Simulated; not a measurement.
TlI. A set of calculations on one system.

Space group Cmcm.

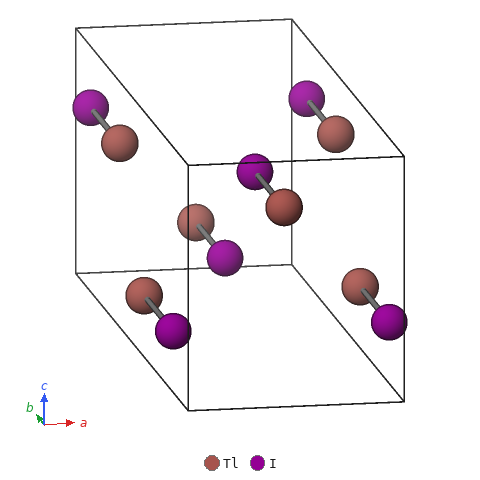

The conventional cell.

```
Tl I
1.0
     4.57000    0.00000    0.00000
     0.00000   12.92000    0.00000
     0.00000    0.00000    5.24000
Tl I
4 4
Direct
  0.00000 0.39200 0.25000
  0.50000 0.89200 0.25000
  0.00000 0.60800 0.75000
  0.50000 0.10800 0.75000
  0.00000 0.13300 0.25000
  0.50000 0.63300 0.25000
  0.00000 0.86700 0.75000
  0.50000 0.36700 0.75000
```

Theory: DFT PBE, scalar-relativistic, plane waves, PAW.

Core electrons are frozen (PAW), so the maps are meaningful between the atoms, not at the nuclei.

Part 1: Bonding charge

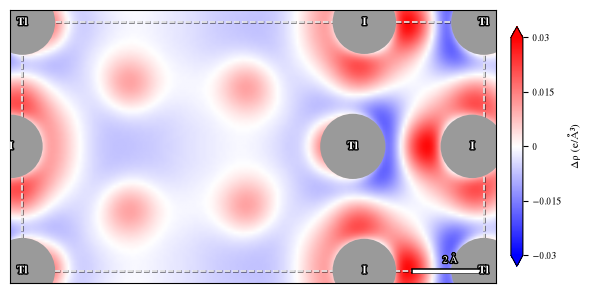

Bonding charge density, ρ(crystal) − Σ ρ(neutral atoms): a map on the (101) plane of the conventional cell, with grey discs over the atomic cores. Cores are masked to 0.9 Å (Tl) and 0.9 Å (I).

> What does the deformation density say about the bonding?

I–Tl (3.35 Å): Δρ is +0.017 e/Å³ at the midpoint, so little or no bond charge builds up halfway.
- Over the whole cell, outside the masked cores, the largest gain, 0.03 e/Å³, lies 1.2 Å from an iodine nucleus, and the largest loss, 0.02 e/Å³, lies 1.1 Å from a thallium nucleus.
- The rearranged charge, half the integral of |Δρ|, is about 0.13 e an atom.
- Bader charges: Tl +0.55 and I −0.55 e.

Part 2: One group of states

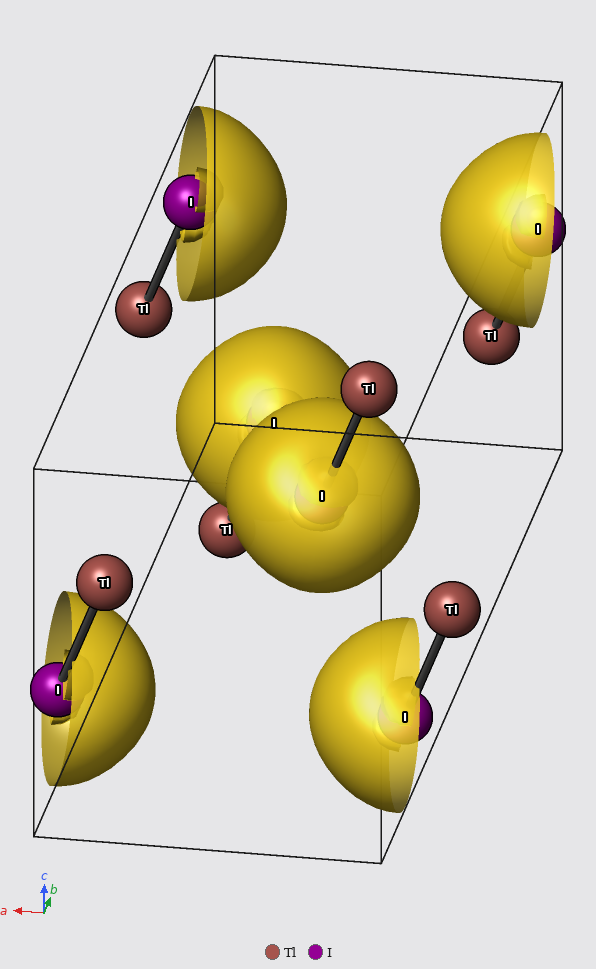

Density of the Kohn–Sham states from −0.6 to 0.0 eV about the valence-band maximum (the top of the valence band), scaled to one electron a cell: yellow surface at 0.02 1/Å³, in the conventional cell seen at an oblique angle.

> Which atoms and orbitals make up these states?

Projected on a minimal set of atomic orbitals (Löwdin), they are I 5p (75 %) and Tl 6s (20 %). In space (atomic cells sized by Bader volumes) the density divides as I about 75 % and Tl about 25 %.

Part 3: Holes and electrons

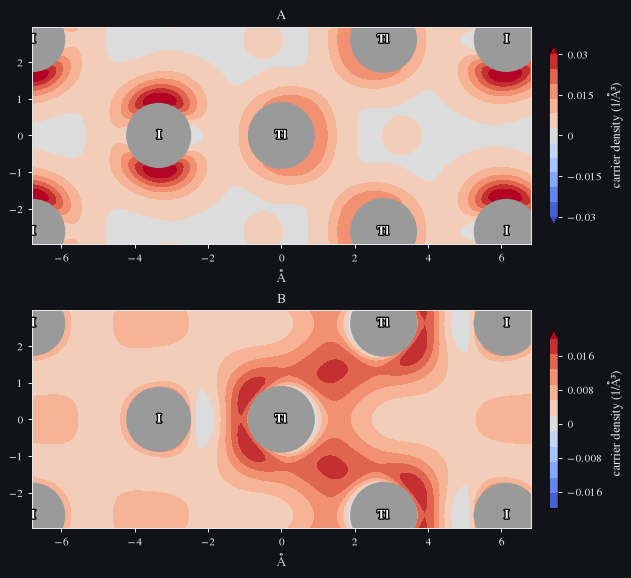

TlI, doped once with holes and once with electrons (0.25 e in the calculation's cell of 4 atoms, uniform background, atoms fixed). Each panel shows the carrier's density (positive where it sits) on the (100) plane of the conventional cell; grey discs cover the cores. Cores are masked to 0.9 Å (Tl) and 0.9 Å (I). This is very heavy doping.

> Tell the hole from the electron.

A is the hole: outside the cores it is densest at the edge of the masked core of I; it divides as I about 65 % and Tl about 35 %. B is the electron: outside the cores it is densest 1.1 Å from a thallium nucleus; it divides as Tl about 55 % and I about 45 %. Shares are sums over atomic cells sized by the Bader volumes, which fill 40 % (Tl) and 60 % (I) of the cell, so only an excess over these marks a preference; they are shares of the net change, screening included, and the band-edge orbitals themselves can be more concentrated.

Part 4: Change of volume

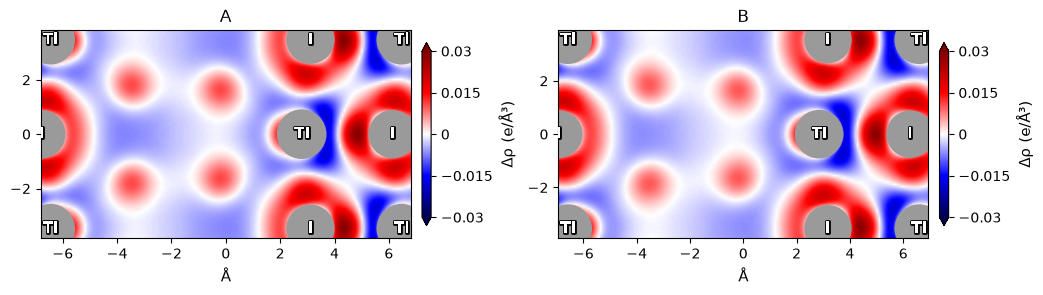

TlI: deformation density on the (101) plane of the conventional cell at two volumes, with the same fractional coordinates and one colour scale. Grey discs cover the cores. Panel B has 106 % of the volume of panel A.

> How do bonds, bonding charge and pressure respond to this change of volume?

From A to B, I–Tl goes from 3.35 to 3.41 Å, and Δρ at its midpoint from +0.017 to +0.016 e/Å³.
- The pressure is 1.3 GPa in A and 0.2 GPa in B.
- Bader charges in A: Tl +0.55 and I −0.55 e; in B: Tl +0.57 and I −0.57 e.
- The rearranged charge is 0.13 e an atom in A and 0.14 e in B.

Part 5: Putting it together

Charge passes from Tl (Pauling electronegativity 1.62) to I (2.66), the direction that the scale predicts; the Bader charges fall short of whole formal charges, as they usually do. The electron favours Tl (55 % of it on 40 % of the volume), in line with the bottom of the conduction band, which is mainly Tl 6p. A carrier enters the states at the band edge, and screening then spreads part of it over the cell. The two pressures give a mean stiffness −ΔP/Δln V of about 19 GPa over this range, with the atoms held at their fractional positions.

Run times: 39 s (base cell), 21 s (state densities), 37 s (hole), 38 s (electron) and 46 s (scaled cell), on 1 thread of Intel(R) Xeon(R) Platinum 8488C (Sapphire Rapids), with other jobs on the host.
